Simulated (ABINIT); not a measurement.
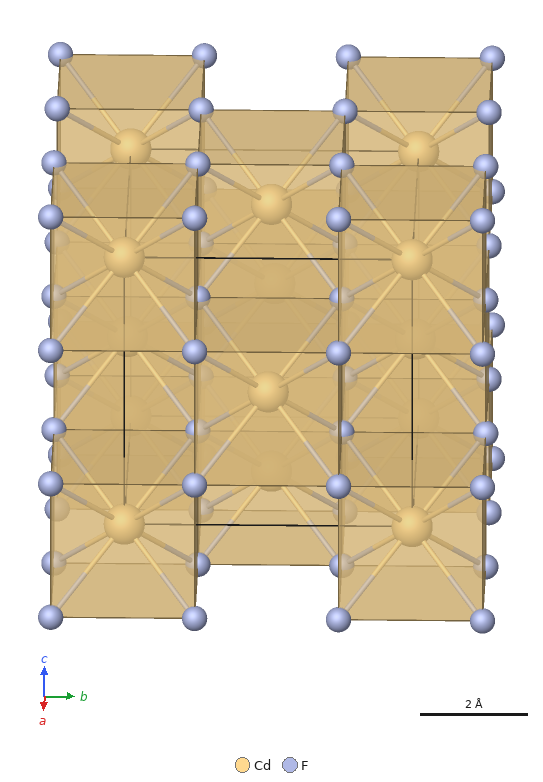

Fig. 1: The structure as given in the input (polyhedral view of the cell 4 times as large as that of the calculation, set on its symmetry axes, seen at an oblique angle; polyhedra are completed across the faces of the cell).

## CdF₂: optical-spectrum calculation (part 1 of 2)

The run: optical-spectrum calculation of CdF₂ (3 atoms in the cell). Method and program: Kohn-Sham DFT of a periodic cell, LDA, PseudoDojo NC SR LDA v0.4.1 standard, no spin polarisation (ABINIT 10.8.3).

The structure derives from an entry of the Crystallography Open Database.

## What the program printed
```
.Version 10.8.3 of ABINIT
 DATASET    1 : space group Fm -3 m (#225); Bravais cF (face-center cubic)
================================================================================
 Values of the parameters that define the memory need for DATASET  1.
     intxc =       0    ionmov =       0      iscf =       7    lmnmax =       6
     lnmax =       6     mgfft =      45  mpssoang =       3    mqgrid =    3001
     natom =       3  nloc_mem =       1    nspden =       1   nspinor =       1
    nsppol =       1      nsym =      48    n1xccc =    2501    ntypat =       2
    occopt =       1   xclevel =       1
       mpw =        3955          nfft =       91125          nkpt =          28
================================================================================
================================================================================

 DATASET    2 : space group Fm -3 m (#225); Bravais cF (face-center cubic)
================================================================================
 Values of the parameters that define the memory need for DATASET  2.
     intxc =       0    ionmov =       0      iscf =      -2    lmnmax =       6
     lnmax =       6     mgfft =      45  mpssoang =       3    mqgrid =    3001
     natom =       3  nloc_mem =       1    nspden =       1   nspinor =       1
    nsppol =       1      nsym =      48    n1xccc =    2501    ntypat =       2
    occopt =       1   xclevel =       1
       mpw =        3955          nfft =       91125          nkpt =          28
================================================================================
================================================================================

 DATASET    3 : space group Fm -3 m (#225); Bravais cF (face-center cubic)
================================================================================
 Values of the parameters that define the memory need for DATASET  3.
     intxc =       0    ionmov =       0      iscf =       7    lmnmax =       6
     lnmax =       6     mgfft =      45  mpssoang =       3    mqgrid =    3001
     natom =       3  nloc_mem =       1    nspden =       1   nspinor =       1
    nsppol =       1      nsym =      48    n1xccc =    2501    ntypat =       2
    occopt =       1   xclevel =       1
       mpw =        3955          nfft =       91125          nkpt =          28
================================================================================
================================================================================

--------------------------------------------------------------------------------
------------- Echo of variables that govern the present computation ------------
--------------------------------------------------------------------------------
 -outvars: echo values of preprocessed input variables --------
            acell      7.1996511964E+00  7.1996511964E+00  7.1996511964E+00 Bohr
              amu      1.12411000E+02  1.89984032E+01
           diemac      6.00000000E+00
             ecut      4.60000000E+01 Hartree
           getden1          0
           getden2          1
           getden3          0
           getwfk1          0
           getwfk2          0
           getwfk3          2
             iscf1          7
             iscf2         -2
             iscf3          7
              ixc           7
           jdtset        1    2    3
         kptrlatt        6   -6    6     -6    6    6     -6   -6    6
          kptrlen      6.10910662E+01
            natom           3
            nband1         17
            nband2         27
            nband3         23
           nbdbuf1          0
           nbdbuf2          4
           nbdbuf3          0
           ndtset           3
            ngfft          45      45      45
             nkpt          28
            nstep1         80
            nstep2        120
            nstep3         80
             nsym          48
           ntypat           2
        optdriver1          0
        optdriver2          0
        optdriver3          8
           prtden1          1
           prtden2          0
           prtden3          1
        prtebands           0
           prteig           0
           prtevk1          0
           prtevk2          0
           prtevk3          1
            prtwf1          0
            prtwf2          1
            prtwf3          1
            rprim      0.0000000000E+00  7.0710678120E-01  7.0710678120E-01
                       7.0710678120E-01  0.0000000000E+00  7.0710678120E-01
                       7.0710678120E-01  7.0710678120E-01  0.0000000000E+00
           shiftk      5.00000000E-01  5.00000000E-01  5.00000000E-01
          spgroup         225
           tolvrs1     1.00000000E-12
           tolvrs2     0.00000000E+00
           tolvrs3     0.00000000E+00
           tolwfr1     0.00000000E+00
           tolwfr2     1.00000000E-12
           tolwfr3     0.00000000E+00
            typat      1  2  2
         wfk_task1          0
         wfk_task2          0
         wfk_task3          7
           xangst      0.0000000000E+00  0.0000000000E+00  0.0000000000E+00
                       4.0410000000E+00  4.0410000000E+00  4.0410000000E+00
                       1.3470000000E+00  1.3470000000E+00  1.3470000000E+00
            xcart      0.0000000000E+00  0.0000000000E+00  0.0000000000E+00
                       7.6363832749E+00  7.6363832749E+00  7.6363832749E+00
                       2.5454610916E+00  2.5454610916E+00  2.5454610916E+00
             xred      0.0000000000E+00  0.0000000000E+00  0.0000000000E+00
                       7.5000000000E-01  7.5000000000E-01  7.5000000000E-01
                       2.5000000000E-01  2.5000000000E-01  2.5000000000E-01
            znucl       48.00000    9.00000

================================================================================

 chkinp: Checking input parameters for consistency, jdtset=   1.

 chkinp: Checking input parameters for consistency, jdtset=   2.

 chkinp: Checking input parameters for consistency, jdtset=   3.

================================================================================
== DATASET  1 ==================================================================

--- !DatasetInfo
iteration_state: {dtset: 1, }
dimensions: {natom: 3, nkpt: 28, mband: 17, nsppol: 1, nspinor: 1, nspden: 1, mpw: 3955, }
cutoff_energies: {ecut:  46.0, pawecutdg:  -1.0, }
electrons: {nelect:   3.40000000E+01, charge:   0.00000000E+00, occopt:   1.00000000E+00, tsmear:   1.00000000E-02, }
meta: {optdriver: 0, ionmov: 0, optcell: 0, iscf: 7, paral_kgb: 0, }
...

 Exchange-correlation functional for the present dataset will be:
  LDA: Perdew-Wang 92 LSD fit to Ceperley-Alder data - ixc=7
  J.P.Perdew and Y.Wang, PRB 45, 13244 (1992)

 Real(R)+Recip(G) space primitive vectors, cartesian coordinates (Bohr,Bohr^-1):
 R(1)=  0.0000000  5.0909222  5.0909222  G(1)= -0.0982140  0.0982140  0.0982140
 R(2)=  5.0909222  0.0000000  5.0909222  G(2)=  0.0982140 -0.0982140  0.0982140
 R(3)=  5.0909222  5.0909222  0.0000000  G(3)=  0.0982140  0.0982140 -0.0982140
 Unit cell volume ucvol=  2.6388784E+02 bohr^3
 Angles (23,13,12)=  6.00000000E+01  6.00000000E+01  6.00000000E+01 degrees

 getcut: wavevector=  0.0000  0.0000  0.0000  ngfft=  45  45  45
         ecut(hartree)=     46.000   => boxcut(ratio)=   2.00169

--- Pseudopotential description ------------------------------------------------
- pspini: atom type   1  psp file is ./Cd.upf
  48.00000  20.00000  180309                  znucl, zion, pspdat
12 -1012 2 -1 1336                            pspcod,pspxc,lmax,lloc,mmax
     nproj     2     2     2

- pspini: atom type   2  psp file is ./F.upf
   9.00000   7.00000  201202                  znucl, zion, pspdat
12 -1012 2 -1 824                             pspcod,pspxc,lmax,lloc,mmax
     nproj     2     2     1

   1.13091446E+03                                ecore*ucvol(ha*bohr**3)
--------------------------------------------------------------------------------

================================================================================

--- !BeginCycle
iteration_state: {dtset: 1, }
solver: {iscf: 7, nstep: 80, nline: 4, wfoptalg: 0, }
tolerances: {tolvrs: 1.00E-12, }
...

     iter   Etot(hartree)      deltaE(h)  residm     vres2
 ETOT  1  -218.97097716450    -2.190E+02 6.055E+00 1.159E+04
 ETOT  2  -221.38108241784    -2.410E+00 1.593E+00 2.225E+04
 ETOT  3  -223.87481312086    -2.494E+00 1.041E+00 3.079E+03
 ETOT  4  -224.24748372617    -3.727E-01 5.883E-01 1.671E+03
 ETOT  5  -224.43770675789    -1.902E-01 3.648E-01 6.353E+02
 ETOT  6  -224.46013363517    -2.243E-02 8.587E-03 4.004E+02
 ETOT  7  -224.47610197161    -1.597E-02 3.858E-04 2.769E+02
 ETOT  8  -224.49730071217    -2.120E-02 3.698E-04 7.708E+01
 ETOT  9  -224.50555035503    -8.250E-03 8.080E-04 1.445E+01
 ETOT 10  -224.50722141403    -1.671E-03 1.144E-04 8.302E-02
 ETOT 11  -224.50723192658    -1.051E-05 4.314E-06 5.465E-04
 ETOT 12  -224.50723220940    -2.828E-07 2.138E-07 3.791E-05
 ETOT 13  -224.50723223720    -2.779E-08 3.996E-08 1.217E-05
 ETOT 14  -224.50723224247    -5.274E-09 1.077E-08 9.287E-07
 ETOT 15  -224.50723224324    -7.655E-10 2.039E-09 1.567E-08
 ETOT 16  -224.50723224334    -1.058E-10 5.707E-10 6.515E-09
 ETOT 17  -224.50723224338    -3.209E-11 1.087E-10 7.525E-10
 ETOT 18  -224.50723224338    -5.485E-12 3.013E-11 5.532E-11
 ETOT 19  -224.50723224336     2.100E-11 5.012E-12 1.789E-10
 ETOT 20  -224.50723224338    -1.731E-11 1.195E-12 3.447E-12
 ETOT 21  -224.50723224336     1.231E-11 2.194E-13 8.385E-12
 ETOT 22  -224.50723224338    -1.097E-11 5.778E-14 2.962E-12
 ETOT 23  -224.50723224337     6.963E-12 1.208E-14 6.178E-13

 At SCF step   23       vres2   =  6.18E-13 < tolvrs=  1.00E-12 =>converged.

 Cartesian components of stress tensor (hartree/bohr^3)
  sigma(1 1)=  2.18567736E-04  sigma(3 2)=  0.00000000E+00
  sigma(2 2)=  2.18567736E-04  sigma(3 1)=  0.00000000E+00
  sigma(3 3)=  2.18567736E-04  sigma(2 1)=  0.00000000E+00

--- !ResultsGS
iteration_state: {dtset: 1, }
comment   : Summary of ground state results
lattice_vectors:
- [  0.0000000,   5.0909222,   5.0909222, ]
- [  5.0909222,   0.0000000,   5.0909222, ]
- [  5.0909222,   5.0909222,   0.0000000, ]
lattice_lengths: [   7.19965,    7.19965,    7.19965, ]
lattice_angles: [ 60.000,  60.000,  60.000, ] # degrees, (23, 13, 12)
lattice_volume:   2.6388784E+02
convergence: {deltae:  6.963E-12, res2:  6.178E-13, residm:  1.208E-14, diffor: null, }
etotal    :  -2.24507232E+02
entropy   :   0.00000000E+00
fermie    :   9.66171119E-02
cartesian_stress_tensor: # hartree/bohr^3
- [  2.18567736E-04,   0.00000000E+00,   0.00000000E+00, ]
- [  0.00000000E+00,   2.18567736E-04,   0.00000000E+00, ]
- [  0.00000000E+00,   0.00000000E+00,   2.18567736E-04, ]
pressure_GPa:  -6.4305E+00
xred      :
- [  0.0000E+00,   0.0000E+00,   0.0000E+00, Cd]
- [  7.5000E-01,   7.5000E-01,   7.5000E-01,  F]
- [  2.5000E-01,   2.5000E-01,   2.5000E-01,  F]
cartesian_forces: # hartree/bohr
- [  0.00000000E+00,   2.06605896E-31,  -3.44343160E-31, ]
- [  0.00000000E+00,  -1.03302948E-31,   1.72171580E-31, ]
- [  0.00000000E+00,  -1.03302948E-31,   1.72171580E-31, ]
force_length_stats: {min:   2.00784840E-31, max:   4.01569681E-31, mean:   2.67713120E-31, }
...

 Integrated electronic density in atomic spheres:
```

The ABINIT run behind this (3 atoms in its input) took 4.1 min of wall time on one thread of Arm Neoverse V2. The host was shared, so the time is rough.
